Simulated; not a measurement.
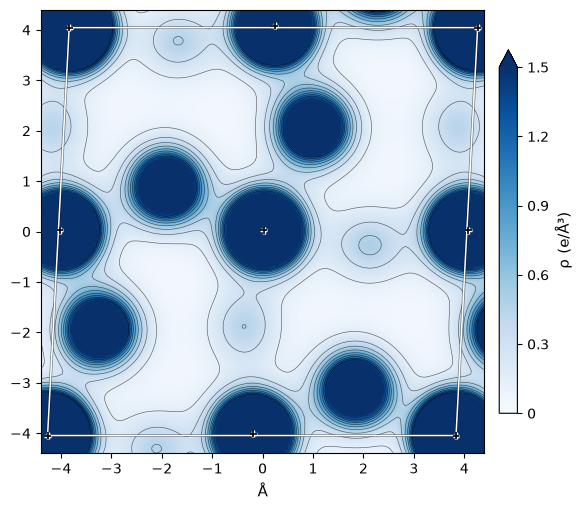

The valence electron density on a plane through atoms (crosses mark nuclei in the plane).

Level of theory: DFT PBE+U, scalar-relativistic, plane waves, PAW.

Candidates:
A. YbIn₁₅O₂₄ (cell charge −1, with a compensating background) (cell with a defect), a = 8.10 Å, b = 8.10 Å, c = 8.10 Å, α = 86.97°, β = 86.97°, γ = 86.97°. Hubbard U of 6 eV on Yb f only; spin-polarised.
B. SrLaTlCuO₅, a = 7.63 Å, b = 7.63 Å, c = 8.95 Å, α = 90.00°, β = 90.00°, γ = 90.00°. Space group P4mm; a structure from a database of computed crystals, not necessarily the ambient phase; Hubbard U of 4 eV on Cu d only; spin-polarised.

Q: Which system is this?

A: Candidate A: YbIn₁₅O₂₄ on the (001) plane of the calculation cell, which holds Yb and In.

Wall-clock times: PBE+U relaxation (40 atoms), 3.5 min; PBE+U single point (36 atoms), 4.1 min. They ran on 8 threads of Arm Neoverse V1. This isn't a like-for-like benchmark. The hosts were shared with other jobs. The program was a development build.
